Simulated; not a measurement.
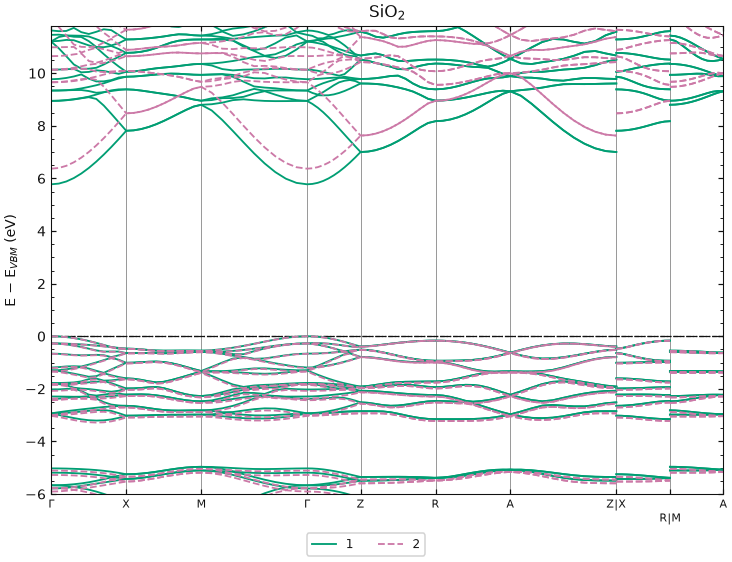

Band structures of SiO2, space group P4_12_12 (No. 92), 12 atoms in the cell (a = 4.982 Å, c = 6.963 Å (tetragonal axes)), by two methods on the same cell. Each is counted from its own valence-band top.

Q: Which curve is which? The methods: r2SCAN, BLYP.

A: 1 is BLYP; 2 is r2SCAN. BLYP gives a gap of 5.78 eV along the path and r2SCAN gives a gap of 6.37 eV along the path.

Settings. BLYP: built-in PAW, no spin polarisation, no spin-orbit coupling, 6×6×4 k mesh, 420 eV cutoff, Fermi-Dirac smearing of 0.05 eV. r2SCAN: built-in PAW, no spin polarisation, no spin-orbit coupling, 6×6×4 k mesh, 500 eV cutoff, Fermi-Dirac smearing of 0.05 eV.

The cell is at 2 GPa in r2SCAN and 7 GPa in BLYP. The cell was measured hot, at 340 K. The PAW data sets were made with another functional. LDA, GGA and most meta-GGA functionals understate gaps. The usual form of SiO2 is α-quartz.

Wall-clock times with 12 atoms in the input: BLYP band structure, 24 s on 4 threads of Arm Neoverse V2; r2SCAN band structure, 68 s on 4 threads of Intel Xeon at 2.5 GHz (Skylake/Cascade Lake). The times give a sense of scale, and aren't a controlled comparison. The hosts were shared, and the program was a development build.
